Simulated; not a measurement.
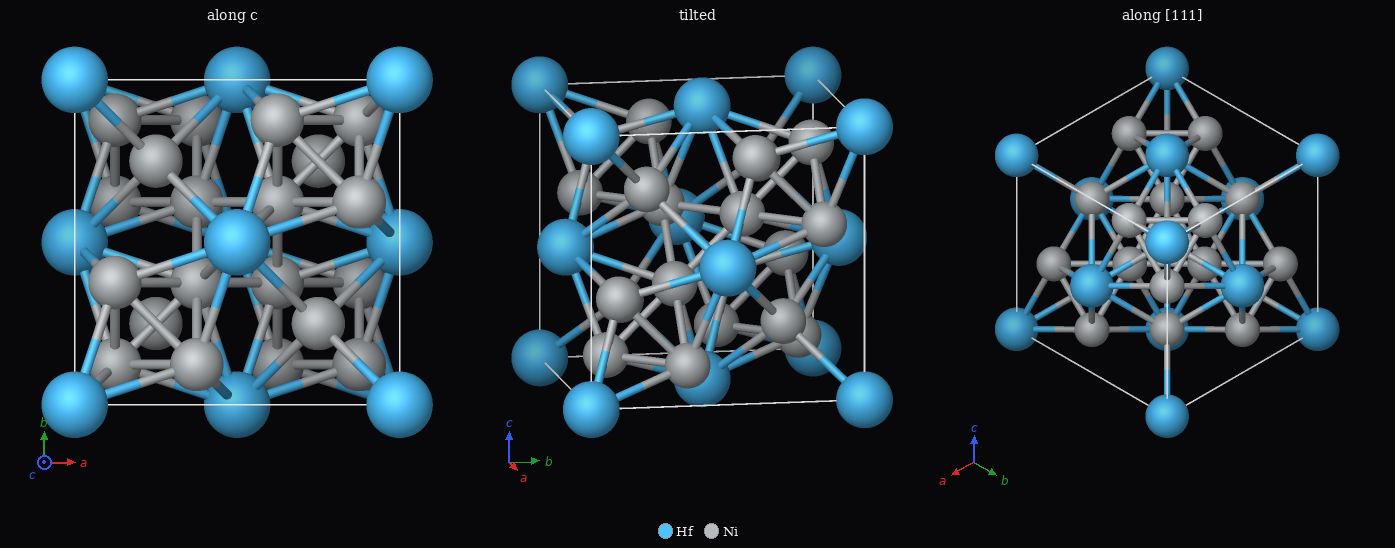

The image is a ball-and-stick drawing of a crystal, viewed along the c axis, slightly off an axis and along [111]. The frame is the conventional unit cell; atoms at its boundary are shown with their periodic copies.

Lattice: a = 6.60 Å, b = 6.60 Å, c = 6.60 Å, α = 90.00°, β = 90.00°, γ = 90.00°.

Sticks mark Hf–Ni up to 3.07 Å, Ni–Ni up to 2.59 Å (cut-off distances).

Question: Determine the stoichiometry.

Answer: HfNi₅. The cell holds 4 Hf, 20 Ni, counting shared atoms by their share.

Question: Lattice type?

Answer: Face-centred cubic.

Question: How far does the bonding extend?

Answer: The bonds build a three-dimensional framework.

Provenance: a structure listed in the Materials Project. Earlier steps of the study may have refined or changed the cell and positions. It was run through an electronic-structure code as a DFT input.

At this level of theory the cell isn't at rest (compressed, at 8 GPa), so its distances can differ from those at equilibrium, the more so the softer the solid.

Time and hardware: the PBE single point behind this (6 atoms in its input) took 1.8 min on one thread of Arm Neoverse V2, with a peak memory of 0.61 GiB. The host was shared, so the time is rough. The program was a development build.
